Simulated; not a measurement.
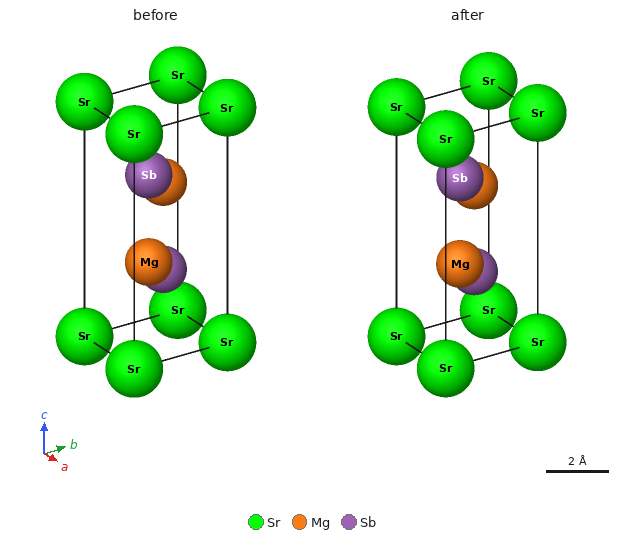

The structure of a crystal of SrMg₂Sb₂ (set up in P-3m1) before (left) and after (right) a relaxation, at one scale.

A spheres-only model of the cell of the calculation, seen slightly off an axis.

These are results of DFT LDA, scalar-relativistic, plane waves, PAW, not measurements. Set-up: plane-wave cutoff 420 eV; k-point mesh 9 × 9 × 4; occupations gaussian; smearing width 0.02 eV; no spin polarisation; cell and atoms relaxed; force threshold 0.005 eV/Å; at most 80 steps.

Summarise the run.

Answer. The largest moves relative to the cell, 0.028 Å, are those of Sb atoms. Largest moves by element: Sb 0.028 Å, Mg 0.002 Å. Sr stays in place. The drawn cell changes as follows: a = b 4.700 → 4.643 Å (−1.2 %), c 7.830 → 7.650 Å (−2.3 %); the volume changes by −4.7 %. Among the contacts that change: Sb–Sr 3.379 → 3.308 Å, Mg–Sb 2.909 → 2.872 Å, Mg–Sb 2.857 → 2.828 Å. The space group stays P-3m1 (No. 164). After 3 accepted moves (4 points after the start) the energy has fallen by 44.1 meV per cell of the calculation. Largest force component: 0.045 eV/Å at the start, 0.0028 eV/Å at the end. The pressure goes from −1.84 to 0.00 GPa. At 1 point the geometry stayed and the basis and grid were re-selected for the new cell (energy shift of 0.7 meV per cell of the calculation at most each time). The run took roughly 24 core-seconds on a shared host.
